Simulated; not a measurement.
Consider AlCu3.

Input file:

```
crystal:
  lattice:
    - [5.137917364, 0.0, 0.0]
    - [-2.568958682, 4.4495669597, 0.0]
    - [0.0, 0.0, 4.20614006]
  atoms:
    - { symbol: Al, position: [0.66666667, 0.33333333, 0.25] }
    - { symbol: Al, position: [0.33333333, 0.66666667, 0.75] }
    - { symbol: Cu, position: [0.33106471, 0.16553236, 0.75] }
    - { symbol: Cu, position: [0.83446764, 0.16553236, 0.75] }
    - { symbol: Cu, position: [0.83446764, 0.66893529, 0.75] }
    - { symbol: Cu, position: [0.66893529, 0.83446764, 0.25] }
    - { symbol: Cu, position: [0.16553236, 0.83446764, 0.25] }
    - { symbol: Cu, position: [0.16553236, 0.33106471, 0.25] }
basis:
  ecutwfc: 420
kpoints:
  mp_grid: { grid: [12, 12, 8] }
hamiltonian:
  xc: pbesol
scf:
  occupations: { method: gaussian, width: 0.1 }
output:
  forces: true
  stress: true
  eigenvalues: true
  write_density: true
  write_potential: true
  elf: true
  volumetric_format: npy
relax:
  adjacent_minimum: "off"
  f_tol: 0.005
  max_steps: 80
  cell: { stress_tol: 0.05 }
```

Command:

```sh
dft run input.yaml --threads 4 --pin off --max-ram 12288MiB --backend cpu --events-out ev --progress --plain --runs-dir out
```

Below, planes, directions and counts refer to the conventional cell (a = 5.14 Å, b = 5.14 Å, c = 4.18 Å, α = 90.00°, β = 90.00°, γ = 120.00°).

The fields are those of the run's last geometry, not of the input's.

Space group P6₃/mmc; a cell that goes back to a database of computed crystals (as listed there, or changed since), not necessarily the ambient phase; computed without spin polarisation.

Level of theory: DFT PBEsol, scalar-relativistic, plane waves, PAW.

What will maps of the valence pseudo-density and electron localisation function show?

Answer. Al–Cu (2.57 Å): ρ is about 0.27 e/Å³ halfway; the ELF is about 0.40 at the midpoint.

Metal or insulator at this level of theory?

Answer. It is metallic or semimetallic at this level of theory: no gap opens.

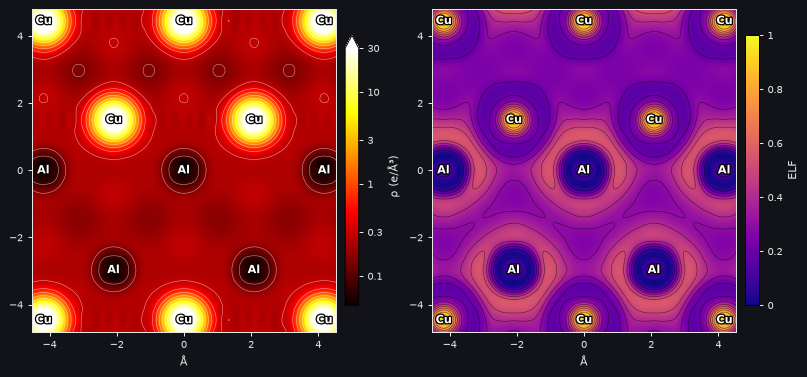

Computed valence pseudo-density and electron localisation function on the (110) plane of the conventional cell, in this order. 

Core electrons are frozen (PAW), and the valence fields are smoothed inside the atomic spheres.
